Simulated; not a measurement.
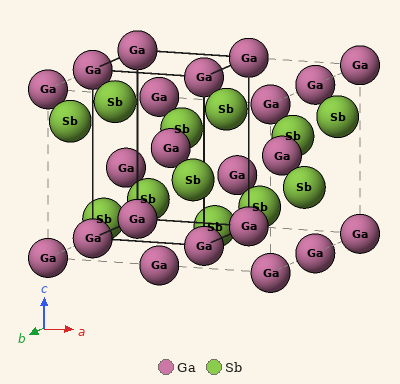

A spheres-only rendering, viewed from a general direction. The structure is repeated 2×2×1 times; solid lines mark one conventional unit cell.

- This is GaSb.
- It belongs to space group Imm2 (No. 44) and has a body-centred orthorhombic lattice.
- With Z = 2, the cell contains 2 Ga, 2 Sb.
- Ga sits among four Sb in a tetrahedral arrangement. Around each Sb lie four Ga in a tetrahedral arrangement.

The cell started as a structure based on an entry of the Crystallography Open Database. The cell was then strained or its atoms displaced on purpose. It was the input of a calculation with the program.

The HSE06 single point behind this (2 atoms in its input) needed 2.3 min on 4 threads of Arm Neoverse N1, with a peak memory of 2.2 GiB. The host was shared, and the program was a development build.
